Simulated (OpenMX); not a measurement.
# A series of single points on HfTe2

System: HfTe2 (P-3m1, 3 atoms in the cell).
Method: Kohn-Sham DFT of a periodic cell, PBE, OpenMX 2013 PBE set, no spin polarisation (OpenMX 3.8.5).

The 7 runs differ only in the geometry, by an even scaling of the cell at fixed fractional positions. The structure derives from a Materials Project entry.

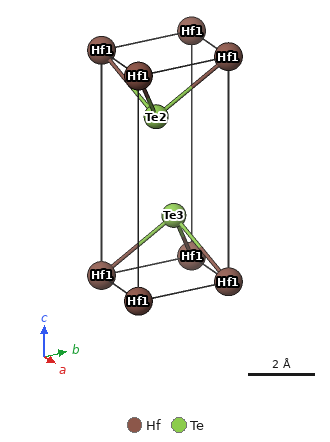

Figure 1. The structure of run 4 (ball-and-stick view of the cell of the calculation, seen slightly off an axis; atoms are numbered from 1 in the order of the input).

## Input of run 4
```
System.CurrrentDirectory             ./
System.Name                          HfTe2
DATA.PATH                            ./DFT_DATA13
level.of.stdout                      1
level.of.fileout                     1
Species.Number                       2
<Definition.of.Atomic.Species
  Hf  Hf7.0-s3p2d2f1         Hf_PBE13
  Te  Te7.0-s3p2d2f1         Te_PBE13
Definition.of.Atomic.Species>

Atoms.Number                         3
Atoms.SpeciesAndCoordinates.Unit     FRAC
<Atoms.SpeciesAndCoordinates
    1  Hf    0.0000000000    0.0000000000    0.0000000000   6.000  6.000
    2  Te    0.6666666667    0.3333333333    0.7526993500   8.000  8.000
    3  Te    0.3333333333    0.6666666667    0.2473006500   8.000  8.000
Atoms.SpeciesAndCoordinates>

Atoms.UnitVectors.Unit               Ang
<Atoms.UnitVectors
     3.9924001523    0.0000000000    0.0000000000
    -1.9962000762    3.4575199540    0.0000000000
     0.0000000000    0.0000000000    7.0323627100
Atoms.UnitVectors>

scf.XcType                           GGA-PBE
scf.SpinPolarization                 off
scf.ElectronicTemperature            580.226
scf.energycutoff                     350.0
scf.maxIter                          100
scf.EigenvalueSolver                 band
scf.Kgrid                            9 9 5
scf.Mixing.Type                      rmm-diisk
scf.Init.Mixing.Weight               0.05
scf.Min.Mixing.Weight                0.001
scf.Max.Mixing.Weight                0.3
scf.Mixing.History                   25
scf.Mixing.StartPulay                8
scf.criterion                        1.0e-8
scf.stress.tensor                    on
MD.Type                              nomd
```

Command:
```bash
openmx HfTe2.dat -nt 1 > HfTe2.std
```

Run 3 has the same physical settings and fractional positions; its lattice vectors (Å) are:
```
   3.965605    0.000000    0.000000
  -1.982802    3.434314    0.000000
   0.000000    0.000000    6.985164
```

## Results, with one run withheld

| run | volume per atom (Å³) | free energy per atom, from the lowest run given (meV) |
| --- | --- | --- |
| 1 | 30.416 | 41.81 |
| 2 | 31.063 | 22.65 |
| 3 | 31.711 | ? |
| 4 | 32.358 | 2.26 |
| 5 | 33.005 | 0.00 |
| 6 | 33.652 | 2.20 |
| 7 | 34.299 | 8.65 |

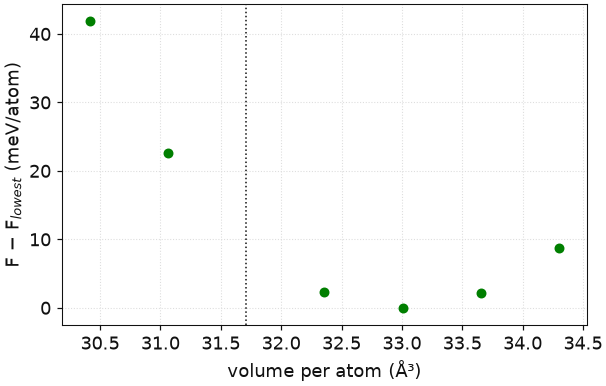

Figure 2. Free energy per atom of the runs given; the dotted line marks run 3.

What should run 3 give?

A cubic polynomial in V^(−2/3) (the Birch–Murnaghan form), fitted to the 6 runs given, misses them by at most 0.04 meV per atom. With x = V^(−2/3) − 0.09836 Å⁻², it reads F = 1.8657 + 3288 x + 1.4207e+06 x² + 4.4551e+05 x³ (meV per atom). At run 3 it gives 9.65 meV per atom, and the run itself gives 9.57. The fit has its minimum at 32.998 Å³ per atom, where V d²F/dV² gives 57.9 GPa. Cell shape and fractional positions are held, so this is the stiffness under even scaling; the relaxed bulk modulus wasn't computed and can be far lower in a crystal of layers, chains or molecules like this one.

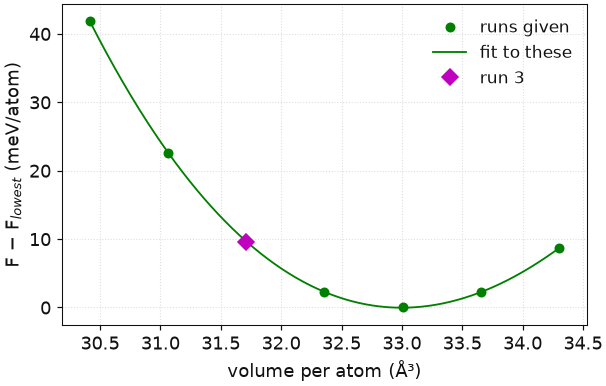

Figure 3. The fit and the withheld run.

## Some lines of the output (run 3)
```
[...]
  Cell_Volume =    641.981634319916 (Bohr^3)
        Total energy (Hartree) at MD = 1
   kloop=0
   kloop=1
   kloop=202
```

Notes: Spin–orbit coupling is left out, which matters for Hf. With a small basis of atomic orbitals these values can differ much from converged plane-wave results.

Run times: 7 timed runs behind this (PBE single point; inputs of 3 atoms) took 2.1 to 2.4 min of wall time each (median 2.2 min), on one thread of Arm Neoverse V1. The hosts were shared with other jobs, which can slow a run.
